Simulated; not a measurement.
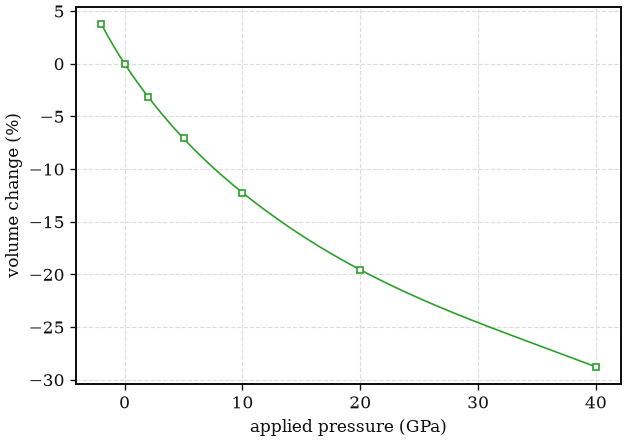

The plot gives the computed volume change against applied pressure for ScBi, space group Fm-3m (No. 225).

Structure:
```
Sc Bi
1.0
     0.00000    3.01580    3.01580
     3.01580    0.00000    3.01580
     3.01580    3.01580    0.00000
Sc Bi
1 1
Direct
  0.50000 0.50000 0.50000
  0.00000 0.00000 0.00000
```

Calculation: volume, enthalpy and cell of a crystal along a series of hydrostatic pressures at zero temperature, keeping its symmetry; changes are against the given cell; the k mesh follows the cell and the gap; plane waves with PAW datasets, Γ-centred k mesh; energies extrapolated to zero smearing. Level: PBE, no spin polarisation.

| setting | value |
| --- | --- |
| wave cutoff | 420 eV |
| occupations | Gaussian |
| k mesh at zero pressure | 12×12×12 |
| smearing width at zero pressure | 0.1 eV |

From this curve and the settings, what does the calculation give for the change of a and enthalpy change at the same points?

The change of a falls from 1.25 % at applied pressure −2 GPa to −10.69 % at 40 GPa. The enthalpy change rises from −0.35 eV/atom at applied pressure −2 GPa to 5.61 eV/atom at 40 GPa.

| applied pressure (GPa) | change of a (%) | enthalpy change (eV/atom) |
| --- | --- | --- |
| −2 | 1.25 | −0.35 |
| 0 | 0.00 | 0.00 |
| 2 | −1.06 | 0.34 |
| 5 | −2.42 | 0.82 |
| 10 | −4.26 | 1.60 |
| 20 | −7.00 | 3.03 |
| 40 | −10.69 | 5.61 |

Time and hardware: 7 timed runs behind this (inputs of 2 atoms) took 9.9 to 24 s of wall time each (median 12 s), on one thread of Arm Neoverse N1 (where recorded). Of these: PBE cell relaxation, 24 s. Launch command of the longest: `dft run input.yaml --threads 1 --pin off --max-ram 2560MiB --backend cpu --events-out ev --progress --plain --runs-dir out`. Some hosts were shared, so the times are rough. The program was a development build.
